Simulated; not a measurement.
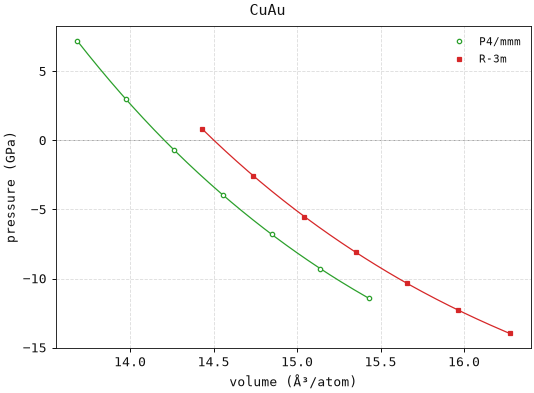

The plot gives the computed pressure against volume, with one curve for each structure, for CuAu.

Method: all-electron LAPW DFT, no spin polarisation; energies at scaled volumes of the given cell, shape and fractions fixed, counted from the fit's minimum, third-order Birch-Murnaghan fit. Level: PBEsol.

- occupations: Fermi–Dirac
- smearing width: 0.05 eV
- potentials: all electron LAPW, scalar relativistic

Settings that differ: P4/mmm: k mesh 9×9×7; R-3m: k mesh 11×11×11.

Question: Order the curves by fitted equilibrium volume, smallest first.

Answer: P4/mmm 14.205, R-3m 14.502 Å³/atom.

Question: Order the curves by fitted bulk modulus, smallest first.

Answer: R-3m 166.5, P4/mmm 173.8 GPa.

Question: For P4/mmm: how does the pressure vary with volume?

Answer: It falls from 7.21 GPa at volume 13.68 Å³/atom to −11.43 GPa at 15.43 Å³/atom, and changes sign near 14.21 Å³/atom.

Question: For R-3m: read off the course of the pressure.

Answer: It falls from 0.84 GPa at volume 14.43 Å³/atom to −13.97 GPa at 16.27 Å³/atom, and changes sign near 14.51 Å³/atom.

Limits of the calculation: spin-orbit coupling left out, heavy elements; the atomic fractions, and in a volume scan the shape, are frozen while scaling, which makes layered, chain and framework solids too stiff.

Timing: of two timed runs behind this (PBEsol equation of state; inputs of 2 atoms), the shorter took 2.8 min of wall time and the longer 7.3 min, on one thread of Arm Neoverse V2 or Intel Xeon at 2.7 GHz. The hosts were shared, and the program was a development build.
